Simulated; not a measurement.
# In2Ag (I4/mcm): a series of runs

The runs below take In2Ag through relaxation of cell and atoms, with PBEsol.

Program: an electronic-structure code. These are calculated values, not measurements. Logs are shortened: lines on timing, memory, paths and dates and some standing lists are left out, and cuts for length are marked.

## (1) Starting point

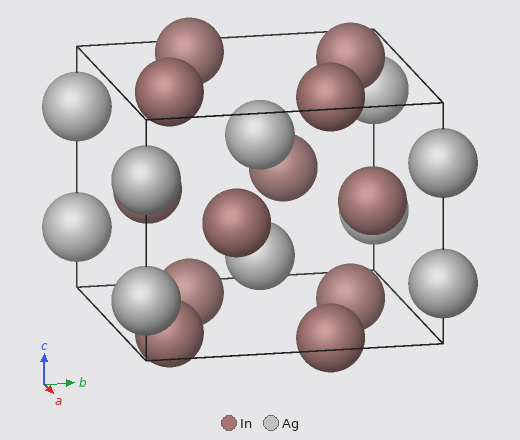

The structure, seen slightly off an axis (indium brown, silver light grey).

## (2) Relaxation of cell and atoms, PBEsol, target pressure 5 GPa, at which the enthalpy is minimised

input.yaml reads:

```yaml
crystal:
  lattice:
    - [-3.4345, 3.4345, 2.802]
    - [3.4345, -3.4345, 2.802]
    - [3.4345, 3.4345, -2.802]
  atoms:
    - { symbol: In, position: [0.342, 0.158, 0.5] }
    - { symbol: In, position: [0.842, 0.342, 0.184] }
    - { symbol: In, position: [0.658, 0.842, 0.5] }
    - { symbol: In, position: [0.158, 0.658, 0.816] }
    - { symbol: Ag, position: [0.25, 0.25, 0.0] }
    - { symbol: Ag, position: [0.75, 0.75, 0.0] }
hamiltonian:
  xc: pbesol
  pseudopotentials: { kind: paw }
kpoints:
  mp_grid: { grid: [6, 6, 6] }
scf:
  occupations: { method: fermi_dirac, width: 0.05 }
output:
  forces: true
  stress: true
  eigenvalues: true
  write_density: true
  write_potential: true
  elf: true
  volumetric_format: npy
relax:
  f_tol: 0.01
  max_steps: 40
  cell: { stress_tol: 0.05, p_target: 5.0 }
```

Potentials or basis: built-in PAW.

Command:

```sh
$ dft run input.yaml --threads 2 --pin off --max-ram 5632MiB --backend cpu --events-out ev --progress --plain --runs-dir out
```

The log of the run:

```text
Warning: RAYON_NUM_THREADS=2 ignored (pool sized by the plan → 2); use --threads N
Engine: dft, x86_64-unknown-linux-gnu
Pseudopotentials: kind: paw
Pseudopotential: In, paw, valence charge 13, recommended cutoff 420 eV (normal), In.paw
Pseudopotential: Ag, paw, valence charge 19, recommended cutoff 420 eV (normal), Ag.paw
Functional definition: PBEsol
  exchange = pbesol_x
  correlation = pbesol_c
Crystal: 6 atoms, lattice volume = 132.207 Å³
Basis set: ecut = 420 eV, 2605 PW (Γ), exchange–correlation on 80×80×80 points (8 copies of the dense FFT grid, shifted against one another)
Bands: 54, of which v1, the nominal top of the filled ones, is band 45 counted from 1 (44 counted from 0)
Symmetry: 16 space group operations
Space group: I4/mcm (ITA 140), of the structure as read, at distance tolerance 5.1e-5 Å
k-points: 30 of 216
Non-local potential: In, projectors of the file, l = 0: 2, l = 1: 2, l = 2: 2, l = 3: 2
Non-local potential: Ag, projectors of the file, l = 0: 3, l = 1: 2, l = 2: 2, l = 3: 1
PAW form: soft (Blöchl's): semilocal exchange-correlation on the pseudo side does not see the compensation charge
PAW frozen core: In, regenerated for the run's functional, and the local potential with it (the file was generated under x = pbe(κ = 0.804, μ = 0.2195149727645171), c = pbe(β = 0.06672455060314922))
PAW frozen core: Ag, regenerated for the run's functional, and the local potential with it (the file was generated under x = pbe(κ = 0.804, μ = 0.2195149727645171), c = pbe(β = 0.06672455060314922))
PAW one-centre angular grid: In, 590 points (default); XC on 64 Gauss nodes
PAW one-centre angular grid: Ag, 590 points (default); XC on 64 Gauss nodes
Initial density: superposition of atomic densities (neutral atoms: chi_scale 0, normalization atom), corrected by the library's trained network
Initial wavefunctions: pseudopotential atomic-orbital guess
Functional: x = pbesol(κ = 0.804, μ = 0.12345679012345678), c = pbesol(β = 0.046)
SCF iter   1: F=—  HF=-37146.586239 eV  |F-HF|=—  |Δ(HF+E_count)|=         —  Δρ=5.67e-3  dr2=3.88e-2  ethr=1.77e-3  ⟨swp⟩=6.3  Hψ=6008  notcnv=0  defer=9
preconditioner: auto → Kerker (q_TF=auto, 2.559 Å⁻¹)  [metal: Δε(μ)=0.092 eV  Ē_g=13.452 eV  σ=0.050 eV  W_gap=0.40  n_scr=34 (ndim 8)  ℏωp=27.8 eV  f_vac=0.000  D(μ)=1.19/eV (n_scr^D=0)]
[... 79 lines left out ...]
  E_local      = -9509.636945  (includes V_loc(G=0)·N_el)
  E_nonlocal   = 1633.468605
  E_hartree    = 4104.500946
  E_xc         = -1227.657660
  E_vxc        = -876.377117  (∫ρ·V_xc dr)
  E_paw        = -23997.675340  (= ΣΔE_a)
  E_vpaw       = -2021.472306  (= ΣTr[D̂ρ^β])
  E_aug_tail   = 0.000693  (compensation charges beyond the density's cutoff)
  E_ewald      = -10182.012154
  E_core_change = 1.589088  (= ΣΔE_core)
  E_smearing   = -0.010391  (= −TS)
  E_closure    = 0.000000  (closes the sum)
  Σ components = -37146.476002   (vs F -37146.476002, Δ=0.00e0)
--- Forces (eV/Å), atoms counted from 1 ---
  atom   1  In     0.00024144    -0.00024144     0.00000000
  atom   2  In    -0.00024144    -0.00024144     0.00000000
  atom   3  In    -0.00024144     0.00024144     0.00000000
  atom   4  In     0.00024144     0.00024144     0.00000000
  atom   5  Ag     0.00000000     0.00000000     0.00000000
  atom   6  Ag     0.00000000     0.00000000     0.00000000
  max |Σ_I F_I| component: 1.82e-17 eV/Å
--- Stress (GPa, compression-positive) ---
        4.989637       0.000000       0.000000
        0.000000       4.989637      -0.000000
        0.000000       0.000000       5.020036
  P = ⅓ Tr σ = 4.9998 GPa (49.998 kbar)
--- Band table (eV; the first three rows and the last of 30) ---
  k-point 0: bands = ["-78.8715", "-78.8581", "-42.4419", "-42.3706", "-42.3706", "-42.3550", "-42.3550", "-42.2729", "-0.7407", "-0.7056", "-0.6684", "-0.6684", "-0.6595", "-0.6258", "-0.5852", "-0.5190", "-0.5155", "-0.5155", "-0.4649", "-0.4649", "-0.4232", "-0.4064", "-0.3759", "-0.3759", "-0.3246", "-0.3246", "-0.3149", "-0.3064", "3.8577", "7.2999", "7.3911", "7.3911", "7.4286", "8.3198", "8.5725", "8.8823", "9.4794", "9.4794", "9.7077", "11.3193", "11.3193", "11.9400", "12.4392", "13.0479", "13.3771", "13.3771", "13.5557", "14.5158", "14.5158", "14.7055", "16.7217", "19.5420", "19.5479", "19.8130"]
  k-point 1: bands = ["-78.8715", "-78.8581", "-42.4419", "-42.3706", "-42.3706", "-42.3550", "-42.3550", "-42.2729", "-0.7579", "-0.7230", "-0.6722", "-0.6641", "-0.6506", "-0.6241", "-0.5667", "-0.5327", "-0.5270", "-0.5037", "-0.4828", "-0.4556", "-0.4484", "-0.3901", "-0.3761", "-0.3706", "-0.3404", "-0.3096", "-0.2941", "-0.2925", "4.0635", "7.2636", "7.3560", "7.4366", "7.4609", "8.2785", "8.6181", "8.8280", "9.4693", "9.4790", "9.6105", "9.7997", "11.5206", "11.9220", "12.3775", "12.6880", "12.9482", "13.5036", "14.8643", "14.9861", "15.4529", "15.7207", "17.1452", "17.7615", "17.8662", "21.7596"]
  k-point 2: bands = ["-78.8715", "-78.8581", "-42.4419", "-42.3707", "-42.3706", "-42.3550", "-42.3550", "-42.2729", "-0.7897", "-0.7124", "-0.6784", "-0.6766", "-0.6654", "-0.6264", "-0.5629", "-0.5409", "-0.5047", "-0.5047", "-0.4991", "-0.4676", "-0.4245", "-0.3991", "-0.3800", "-0.3697", "-0.3662", "-0.2797", "-0.2688", "-0.2591", "4.6778", "6.7952", "7.3095", "7.3771", "7.6194", "8.2010", "8.6839", "8.6958", "8.7213", "9.4459", "9.4560", "9.5008", "11.3291", "11.8092", "11.9573", "12.4453", "12.9960", "13.6894", "15.4484", "15.5016", "16.7948", "17.4560", "17.7678", "18.2247", "18.3953", "20.9864"]
  k-point 29: bands = ["-78.8715", "-78.8581", "-42.4420", "-42.3707", "-42.3707", "-42.3550", "-42.3550", "-42.2729", "-0.7852", "-0.7708", "-0.7615", "-0.6082", "-0.5961", "-0.5961", "-0.5824", "-0.5824", "-0.5594", "-0.5303", "-0.5303", "-0.4849", "-0.4640", "-0.4017", "-0.3991", "-0.3359", "-0.2463", "-0.2463", "-0.2400", "-0.2400", "6.5747", "7.0186", "7.4951", "7.4951", "7.7306", "7.7306", "8.4319", "8.5486", "8.6234", "8.7991", "8.9139", "9.2994", "9.4426", "9.4426", "9.7554", "11.8718", "16.1871", "16.4972", "17.5469", "17.5469", "17.8469", "18.0183", "18.0183", "19.5820", "20.7272", "20.7272"]
--- Relaxed structure (5 steps of the walk, 5 accepted, 1 SCFs on fresh bases) ---
  F+E_penalty+E_count = -37146.47600191 eV   max|allowed force component| = 2.414e-4 eV/Å   (the final SCF, on the basis selected at the relaxed cell)
  cell:  # Å, volume = 122.3546 Å³
    - [-3.351428327991662, 3.351428327991662, 2.723330622919779]
    - [3.351428327991662, -3.351428327991662, 2.723330622919779]
    - [3.351428327991662, 3.351428327991662, -2.723330622919779]
  atoms:
    - { symbol: In, position: [0.3460198961259003, 0.1539801038740997, 0.4999999999999999] }
    - { symbol: In, position: [0.8460198961259002, 0.34601989612590045, 0.19203979225180054] }
    - { symbol: In, position: [0.6539801038740999, 0.8460198961259002, 0.4999999999999999] }
    - { symbol: In, position: [0.15398010387409963, 0.6539801038740998, 0.8079602077481994] }
    - { symbol: Ag, position: [0.25, 0.25, 1.3642543535224191e-33] }
    - { symbol: Ag, position: [0.75, 0.75, 9.933962541062623e-34] }
```

rho_z.tsv:

```text
# z_ang	rho[e/angstrom^3]
# format = dft-planar-average/11
# lattice	-3.351428328	3.351428328	2.723330623
# lattice	3.351428328	-3.351428328	2.723330623
# lattice	3.351428328	3.351428328	-2.723330623
# sites	6
# site	49	1.032106564	2.319321764	0.000000000
# site	49	-1.032106564	2.319321764	2.723330623
# site	49	2.319321764	1.032106564	2.723330623
# site	49	4.383534892	1.032106564	-0.000000000
# site	47	0.000000000	0.000000000	1.361665311
# site	47	0.000000000	0.000000000	4.084995934
0.000000	1.591906e0
0.136658	1.530507e0
0.273316	1.367810e0
0.409974	1.156230e0
0.546632	9.537289e-1
0.683290	8.005979e-1
[... 32 lines left out ...]
5.193006	1.367810e0
5.329664	1.530507e0
```

v_z.tsv:

```text
# z_ang	v_es[eV]	v_tot[eV]
# format = dft-planar-average/11
# xc	pbesol
# density_cutoff_ev	1680
# datasets	In=:simpson_from_first_knot:soft:shift=-803670	Ag=:simpson_from_first_knot:soft:shift=-955930
# lattice	-3.351428328	3.351428328	2.723330623
# lattice	3.351428328	-3.351428328	2.723330623
# lattice	3.351428328	3.351428328	-2.723330623
# sites	6
# site	49	1.032106564	2.319321764	0.000000000
# site	49	-1.032106564	2.319321764	2.723330623
# site	49	2.319321764	1.032106564	2.723330623
# site	49	4.383534892	1.032106564	-0.000000000
# site	47	0.000000000	0.000000000	1.361665311
# site	47	0.000000000	0.000000000	4.084995934
0.000000	4.730320e0	-8.293731e0
0.136658	4.728733e0	-8.267457e0
0.273316	4.801520e0	-8.106644e0
0.409974	5.077802e0	-7.671161e0
0.546632	5.605249e0	-6.906846e0
0.683290	6.361448e0	-5.844049e0
[... 32 lines left out ...]
5.193006	4.801520e0	-8.106644e0
5.329664	4.728733e0	-8.267457e0
```

It took 22 s on 2 threads of Intel Xeon 6975P-C (Granite Rapids), shared host; peak memory 0.61 GiB.

What came out:

- Free energy: -37146.4760 eV
- Relaxed volume: 20.39 Å³/atom
- Relaxed cell: a = 5.466 Å, b = 5.466 Å, c = 5.466 Å, α = 104.37°, β = 104.37°, γ = 120.24°
- Space group after relaxing: I4/mcm (No. 140)
- Energy change on relaxing (the enthalpy is what falls): +16.2 meV/atom
- Ionic steps: 6
- Pressure after relaxing: 5.0 GPa
- Band gap on the k mesh: none (metal or under the smearing width)

Step by step:
| step | energy change (eV) | largest force (eV/Å) | volume (Å³) |
| --- | --- | --- | --- |
| 1 | 0.0000 | 0.1554 | 132.21 |
| 2 | 0.4884 | 0.3094 | 114.99 |
| 3 | 0.0570 | 0.0734 | 123.77 |
| 4 | 0.0941 | 0.0267 | 122.37 |
| 5 | 0.0945 | 0.0004 | 122.35 |
| 6 | 0.0973 | 0.0003 | 122.35 |

Final structure:
```xyz
6
Lattice="-3.3514 3.3514 2.7233 3.3514 -3.3514 2.7233 3.3514 3.3514 -2.7233" Properties=species:S:1:pos:R:3 pbc="T T T"
In    1.0321    2.3193    0.0000
In   -1.0321    2.3193    2.7233
In    2.3193    1.0321    2.7233
In    4.3835    1.0321    0.0000
Ag    0.0000    0.0000    1.3617
Ag    0.0000    0.0000    4.0850
```

Axes a, b and c in the maps are those of the conventional cell.

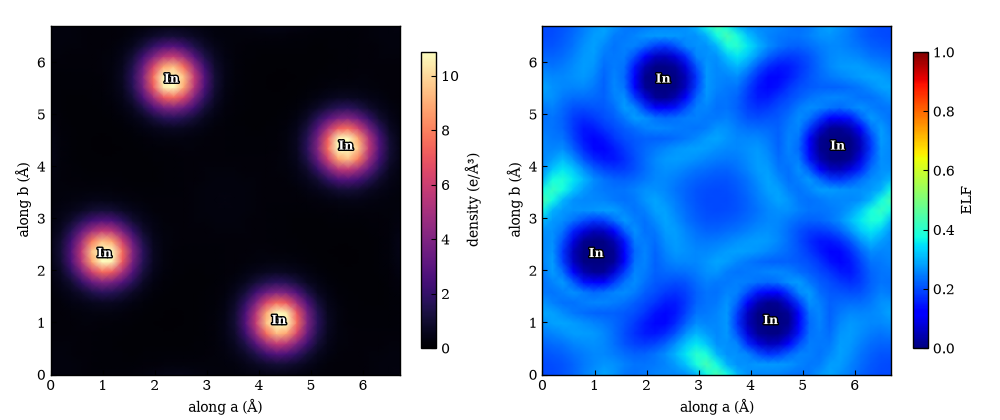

Density (left) and ELF (right) in the ab plane at z = 0.000 (fractional), which holds In. Only atoms in the plane are labelled; the density scale stops at 10.87 e/Å³. Both are smooth PAW fields of the valence electrons: close to the nuclei they are not physical.

Caveat: the plane-wave basis is chosen anew once the cell has moved, so the energies of steps on either side of that aren't comparable.

## (3) Relaxation of cell and atoms, PBEsol, target pressure 10 GPa, at which the enthalpy is minimised

input.yaml, as its differences from that of step 2:

```diff
@@ -23,6 +23,2 @@
   eigenvalues: true
-  write_density: true
-  write_potential: true
-  elf: true
-  volumetric_format: npy
 relax:
@@ -30,2 +26,2 @@
   max_steps: 40
-  cell: { stress_tol: 0.05, p_target: 5.0 }
+  cell: { stress_tol: 0.05, p_target: 10.0 }
```

Potentials or basis: built-in PAW.

Command:

```sh
$ dft run input.yaml --threads 2 --pin off --max-ram 5632MiB --backend cpu --events-out ev --progress --plain --runs-dir out
```

The log of the run:

```text
Warning: RAYON_NUM_THREADS=2 ignored (pool sized by the plan → 2); use --threads N
Engine: dft, x86_64-unknown-linux-gnu
Pseudopotentials: kind: paw
Pseudopotential: In, paw, valence charge 13, recommended cutoff 420 eV (normal), In.paw
Pseudopotential: Ag, paw, valence charge 19, recommended cutoff 420 eV (normal), Ag.paw
Functional definition: PBEsol
[... 126 lines left out ...]
  k-point 29: bands = ["-78.1698", "-78.1535", "-41.7558", "-41.6709", "-41.6709", "-41.6522", "-41.6522", "-41.5581", "-0.0085", "0.0132", "0.0192", "0.1943", "0.2077", "0.2077", "0.2166", "0.2166", "0.2463", "0.2817", "0.2817", "0.3292", "0.3553", "0.4284", "0.4294", "0.5043", "0.6091", "0.6091", "0.6140", "0.6140", "7.1635", "7.5969", "8.1780", "8.1780", "8.3486", "8.3486", "9.0581", "9.2370", "9.3104", "9.4747", "9.6298", "10.0787", "10.1852", "10.1852", "10.5300", "12.6986", "17.1888", "17.4602", "18.4854", "18.4854", "18.8741", "19.1104", "19.1104", "20.6561", "21.8396", "21.8396"]
--- Relaxed structure (5 steps of the walk, 5 accepted, 1 SCFs on fresh bases) ---
  F+E_penalty+E_count = -37146.21878785 eV   max|allowed force component| = 4.981e-4 eV/Å   (the final SCF, on the basis selected at the relaxed cell)
  cell:  # Å, volume = 116.7736 Å³
    - [-3.2970097858625387, 3.2970097858625387, 2.6856182047578097]
    - [3.2970097858625387, -3.2970097858625387, 2.6856182047578097]
    - [3.2970097858625387, 3.2970097858625387, -2.6856182047578097]
  atoms:
    - { symbol: In, position: [0.3463117621557546, 0.1536882378442454, 0.4999999999999999] }
    - { symbol: In, position: [0.8463117621557544, 0.34631176215575465, 0.19262352431150917] }
    - { symbol: In, position: [0.6536882378442453, 0.8463117621557544, 0.4999999999999999] }
    - { symbol: In, position: [0.15368823784424532, 0.6536882378442453, 0.8073764756884907] }
    - { symbol: Ag, position: [0.24999999999999994, 0.24999999999999994, 1.6573187962000106e-19] }
    - { symbol: Ag, position: [0.7499999999999999, 0.7499999999999999, 1.6573187962000126e-19] }
```

Run time: 19 s. Hardware: 2 threads of Intel Xeon 6975P-C (Granite Rapids), shared host; peak memory 0.6 GiB.

Results:

```yaml
Free_energy: -37146.2188 eV
Relaxed_volume: 19.46 Å³/atom
Relaxed_cell: a = 5.381 Å, b = 5.381 Å, c = 5.381 Å, α = 104.42°, β = 104.42°, γ = 120.12°
Space_group_after_relaxing: I4/mcm (No. 140)
Energy_change_on_relaxing_the_enthalpy_is_what_falls: +59.1 meV/atom
Ionic_steps: 6
Pressure_after_relaxing: 10.0 GPa
Band_gap_on_the_k_mesh: none (metal or under the smearing width)
```

Step by step:
```csv
step,energy change (eV),largest force (eV/Å),volume (Å³)
1,0.0000,0.1554,132.21
2,0.5434,0.0316,114.06
3,0.3067,0.0128,117.50
4,0.3483,0.0000,116.80
5,0.3501,0.0006,116.77
6,0.3545,0.0007,116.77
```

Final structure:
```xyz
6
Lattice="-3.2970 3.2970 2.6856 3.2970 -3.2970 2.6856 3.2970 3.2970 -2.6856" Properties=species:S:1:pos:R:3 pbc="T T T"
In    1.0134    2.2836    0.0000
In   -1.0134    2.2836    2.6856
In    2.2836    1.0134    2.6856
In    4.3104    1.0134    0.0000
Ag    0.0000    0.0000    1.3428
Ag    0.0000    0.0000    4.0284
```

Caveat: the plane-wave basis is chosen anew once the cell has moved, so the energies of steps on either side of that aren't comparable.

(Continued in part 2 of 2.)
